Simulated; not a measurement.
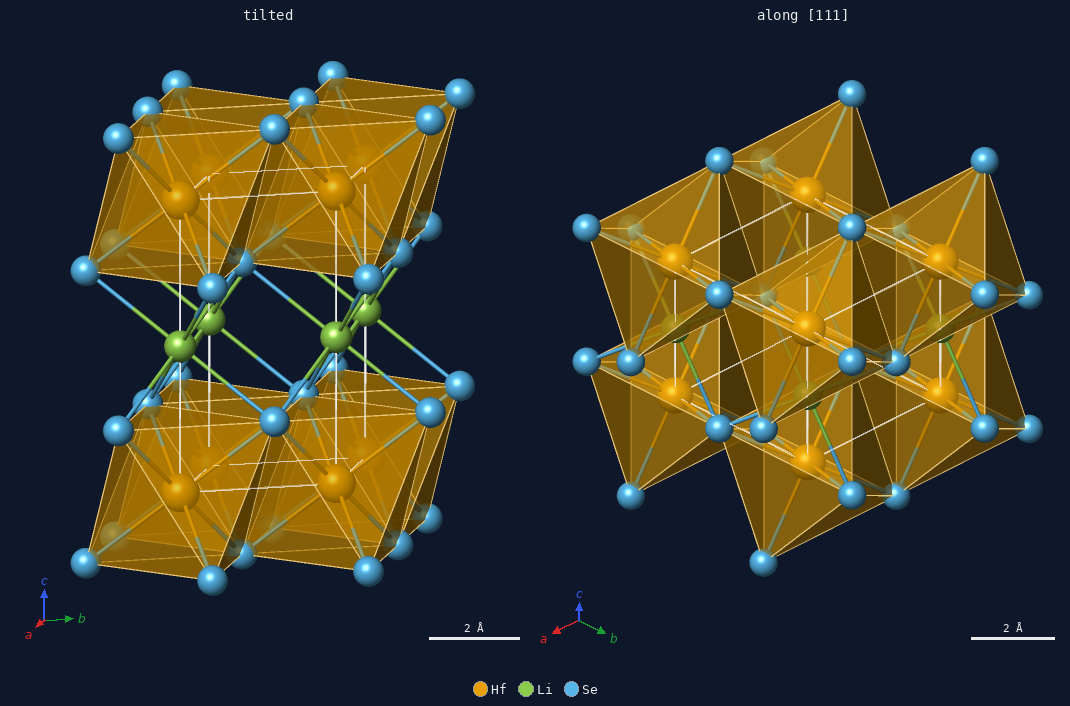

We look at a polyhedral model of the crystal slightly off an axis and along [111]. The parallelepiped is the conventional unit cell. A few atoms beyond the faces are included.

The solid is LiHfSe2. Space group P-3m1 (No. 164), lattice primitive hexagonal. Counting shared atoms by their share gives 1 Li, 1 Hf, 2 Se, or 4 atoms. The polyhedra are HfSe6 octahedra; they share edges. The Hf atoms are each bonded to six Se in an octahedral arrangement at about 2.7 Å. The neighbours of Li are six Se in an octahedral arrangement at about 2.7 Å. About every Se there are three Hf and three Li in a distorted trigonal prismatic arrangement (about 2.7 Å to Hf, 2.7 Å to Li). Some metal-metal contacts may not be counted. With all bonds counted the structure is a three-dimensional framework. Leaving out the bonds to Li, what remains is HfSe2 layers parallel to (001).

Starting structure: a structure listed in the Materials Project. Earlier steps of the study, as a rule a relaxation of our own, may have changed the cell and positions, so they can lie some per cent off the listed ones. The program was used for an electronic-structure calculation on it.

The PBE single point with spin-orbit coupling behind this (4 atoms in its input) took 46 s on 8 threads of Arm Neoverse V1, with a peak memory of 1.6 GiB. Launch command: `dft run input.yaml --threads 8 --pin off --max-ram 15360MiB --backend cpu --events-out ev --progress --plain --runs-dir out`. The host was shared, and the program was a development build.
